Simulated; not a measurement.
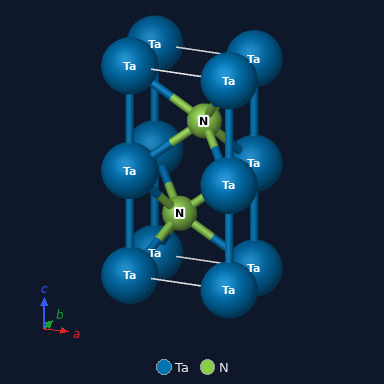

System: TaN, space group P6_3/mmc (No. 194). The picture shows the conventional cell.

Starting cell:
```yaml
crystal:
  lattice:
    - [3.04800, 0.00000, 0.00000]
    - [-1.52400, 2.63965, 0.00000]
    - [0.00000, 0.00000, 4.91800]
  atoms:
    - { symbol: Ta, position: [0.00000, 0.00000, 0.00000] }
    - { symbol: Ta, position: [0.00000, 0.00000, 0.50000] }
    - { symbol: N, position: [0.33333, 0.66667, 0.25000] }
    - { symbol: N, position: [0.66667, 0.33333, 0.75000] }
```

Computed with an electronic-structure code: periodic Kohn-Sham DFT of a crystal at fixed atoms, scaled to the stated factor times the given cell; pressure positive in compression, energy less spherical unpolarised free atoms. Level: PBE.

- method: all-electron LAPW
- relativity: scalar
- k mesh: 9×9×5
- occupations: Fermi–Dirac
- smearing width: 0.01 eV
- basis error target: 0.5 (meV/atom)
- nucleus: Gaussian

V(given) is 9.89 Å³/atom.

What does the calculation give for the energy less free atoms and pressure against V/V(given)? The V/V(given) takes the values 0.94, 0.98, 1.00, 1.01, 1.04.

The energy less free atoms falls from −9.0233 eV/atom at V/V(given) 0.94 to −9.4289 eV/atom at 1.04. The pressure falls from 95.9 GPa at V/V(given) 0.94 to 39.8 GPa at 1.04.

| V/V(given) | energy less free atoms (eV/atom) | pressure (GPa) |
| --- | --- | --- |
| 0.94 | −9.0233 | 95.9 |
| 0.98 | −9.2276 | 70.3 |
| 1.00 | −9.3074 | 59.2 |
| 1.01 | −9.3423 | 54.0 |
| 1.04 | −9.4289 | 39.8 |

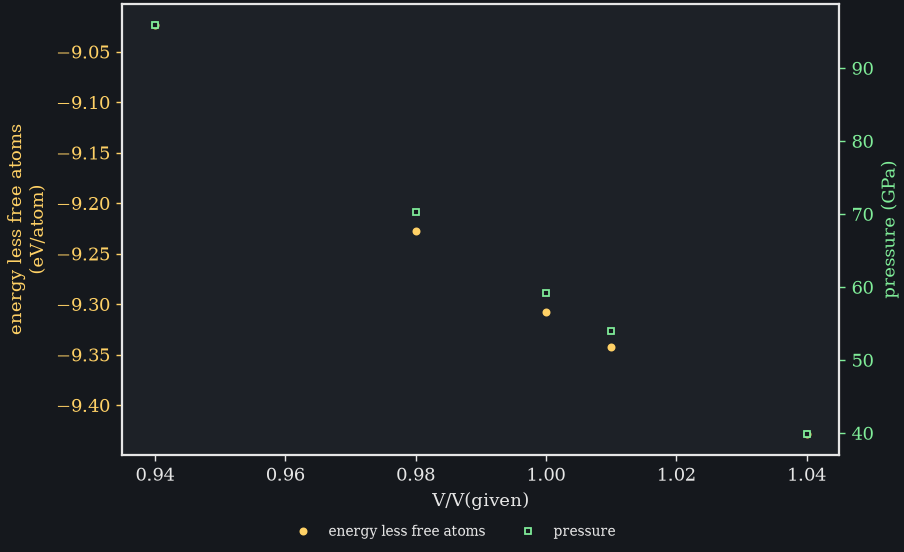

Caveats: cell far from its zero-pressure volume; no spin-orbit coupling on heavy atoms; the volumes run don't bracket the minimum of the energy, so any equilibrium value is extrapolated; the atomic fractions, and in a volume scan the shape, are frozen while scaling, which makes layered, chain and framework solids too stiff.

Cost: 5 timed runs behind this (inputs of 4 atoms) needed 72 to 93 s of wall time each (median 76 s), on one thread of Arm Neoverse V2 or Intel Xeon Platinum 8488C (Sapphire Rapids). Launch command: `dft run input.yaml --threads 1 --pin off --max-ram 4096MiB --backend cpu --events-out ev --progress --plain --runs-dir out`. The hosts were shared with other jobs. The program was a development build.
